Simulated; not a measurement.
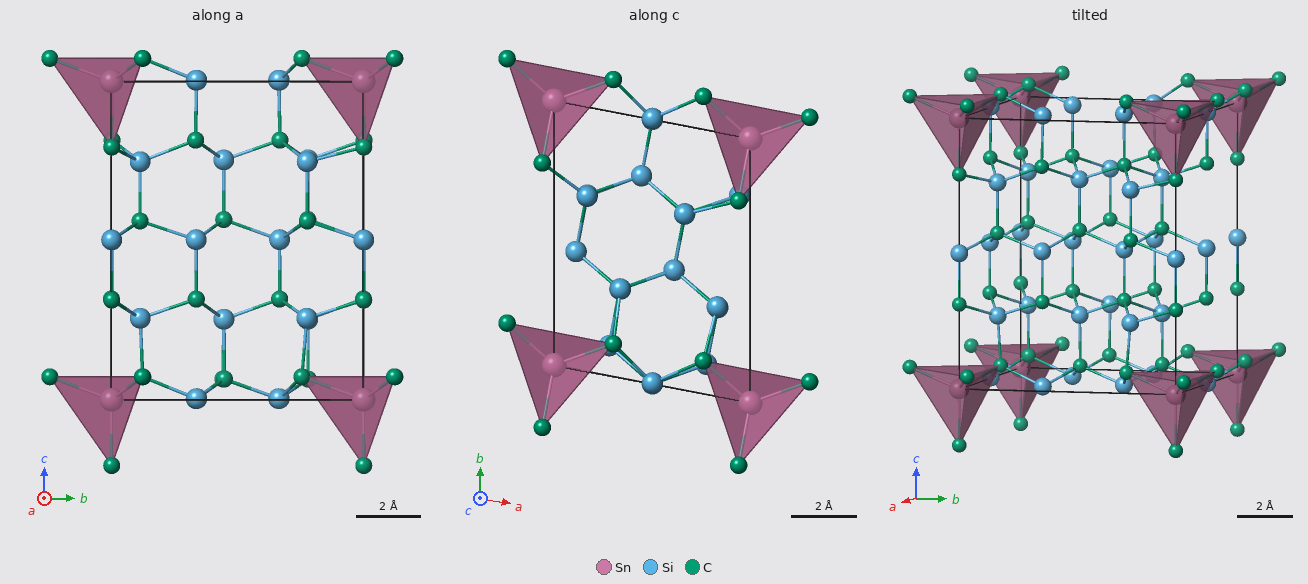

Shown here is a polyhedral view of the crystal, taken along the a axis, along the c axis and slightly off an axis. The cell (the run's own, in a reduced setting) is outlined; an atom on or near a face, edge or corner is repeated at each equivalent position. A few atoms beyond the faces are included.

Unit-cell dimensions: a = 6.15 Å, b = 8.14 Å, c = 10.10 Å, α = 90.00°, β = 90.00°, γ = 100.89°.

The composition is Si23SnC24.

> To which atoms is each Sn bonded?

Each Sn has four C in a tetrahedral arrangement at about 2.1 Å.

> What are the neighbours of Si?

Each Si has four C in a distorted tetrahedral arrangement at about 1.8 to 1.9 Å.

> Describe the connectivity.

The bonds build a three-dimensional framework.

> How are the polyhedra built and linked?

The polyhedra are SnC4 tetrahedra; they share no atoms with one another.

Origin of the cell: a structure as deposited in the Crystallography Open Database, repeated into a supercell with a point defect put in. The atoms were relaxed in a fixed cell with the program, DFT, PBE, plane-wave PAW, scalar-relativistic.

At this level of theory the cell isn't at rest (compressed, at 8 GPa), so its distances can differ from those at equilibrium, the more so the softer the solid.

Time and hardware: the run behind this (48 atoms in its input) took 7.7 min of wall time on one thread of Arm Neoverse V2, with a peak memory of 1.4 GiB. The command was `dft run input.yaml --threads 1 --pin off --max-ram 3072MiB --backend cpu --events-out ev --progress --plain --runs-dir out`. The host was shared, and the program was a development build.
